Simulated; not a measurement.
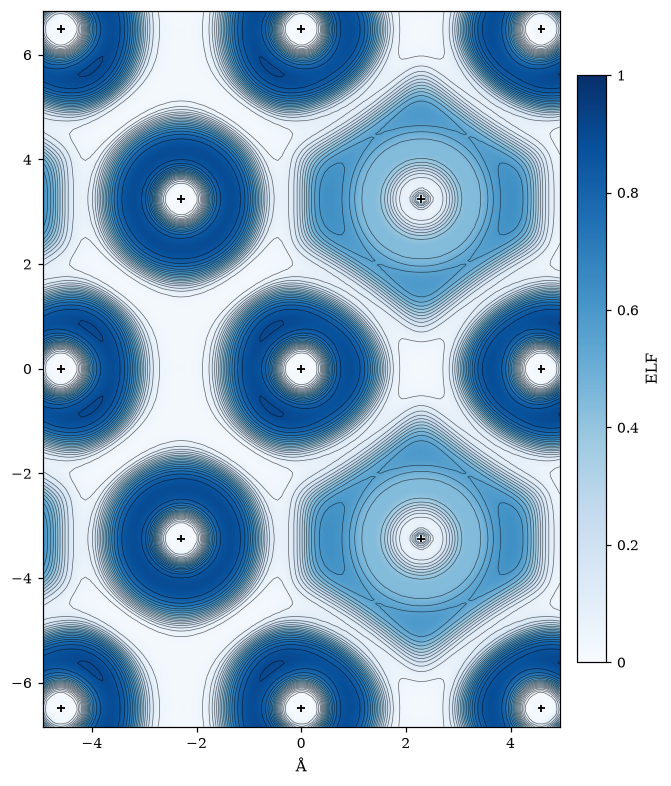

The electron localisation function on a plane through atoms (crosses mark nuclei in the plane).

These are results of an electronic-structure code, DFT, PBEsol, plane waves, PAW, not measurements.

Candidates:
A. BN, a = 2.54 Å, b = 2.54 Å, c = 4.20 Å, α = 90.00°, β = 90.00°, γ = 120.00°. Space group P6₃mc; started from the wurtzite prototype, which need not be the ambient phase.
B. Cs$_{3}$Bi, a = 9.18 Å, b = 9.18 Å, c = 9.18 Å, α = 90.00°, β = 90.00°, γ = 90.00°. Space group Fm-3m; a structure from a database of computed crystals, not necessarily the ambient phase; started from the database structure prototype, which need not be the ambient phase.

Which system is this?

Answer. Candidate B: Cs$_{3}$Bi on the (110) plane of the conventional cell, which holds Cs and Bi. Cs–Bi (3.98 Å): the ELF peaks at about 0.55 in the valence shell of Bi, 1.5 Å from its nucleus, and drops to about 0.10 between the two atoms; no shared electron pair shows on this line. Cs–Bi (4.59 Å): the ELF peaks at about 0.65 in the valence shell of Bi, 1.8 Å from its nucleus, and drops to about 0.10 between the two atoms; no localised pair shows between them.

Of two timed runs behind this (PBEsol relaxation; inputs of 4 atoms), the shorter took 5.4 s of wall time and the longer 9.1 s, on 2 threads of Intel Xeon 6975P-C (Granite Rapids) or Intel Xeon Platinum 8375C (Ice Lake). The hosts were shared, so the times are rough. The program was a development build.
